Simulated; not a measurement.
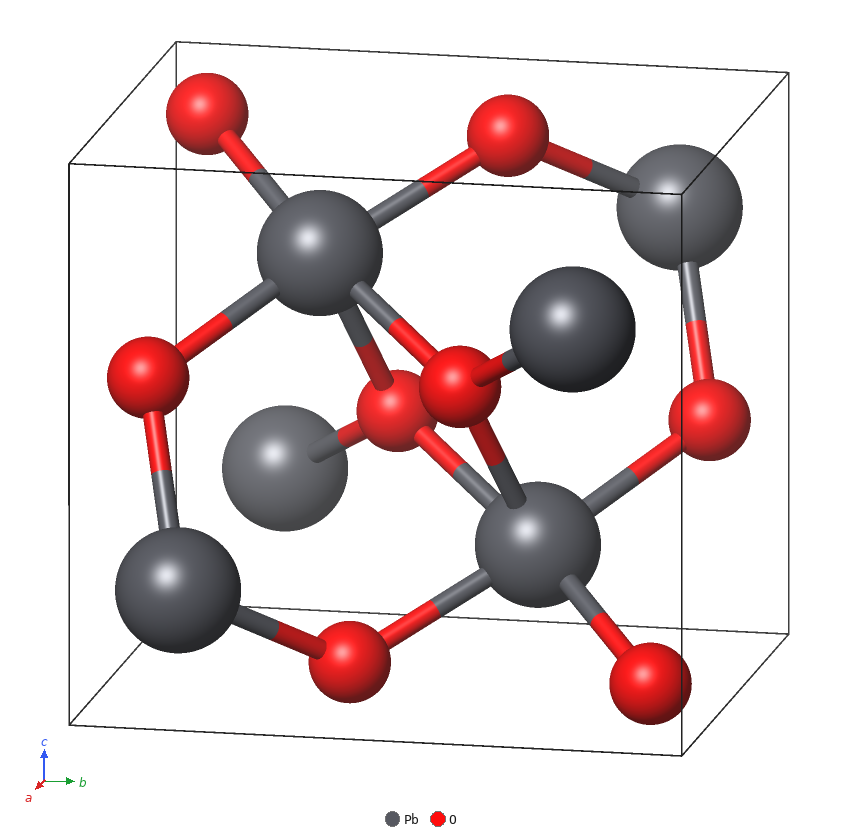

The figure gives a ball-and-stick picture of the atoms, viewed slightly off an axis. The frame is the conventional unit cell; atoms at its boundary are shown with their periodic copies.

Cell constants: a = 4.95 Å, b = 5.95 Å, c = 5.50 Å, α = 90.00°, β = 90.00°, γ = 90.00°.

Which compound is drawn?

Answer. PbO2. The cell holds 4 Pb, 8 O, counting shared atoms by their share.

Determine the space group.

Answer. Pbcn (No. 60), with Pb on 4c and O on 8d.

How is O coordinated?

Answer. Each O has three Pb in a distorted trigonal planar arrangement at about 2.2 Å.

Describe the bonded network.

Answer. The bonds build a three-dimensional framework.

The starting point was a structure as deposited in the Crystallography Open Database. Earlier steps of the study may have refined or changed the cell and positions. A calculation with the program used it as input.

At this level of theory the cell isn't at rest (compressed, at 10 GPa and force components up to 0.9 eV/Å), so its distances can differ from those at equilibrium, the more so the softer the solid.

Time and hardware: the run behind this (12 atoms in its input) took 20 s of wall time on one thread of Intel Xeon 6975P-C (Granite Rapids), with a peak memory of 0.53 GiB. The host was shared with other jobs. The program was a development build.
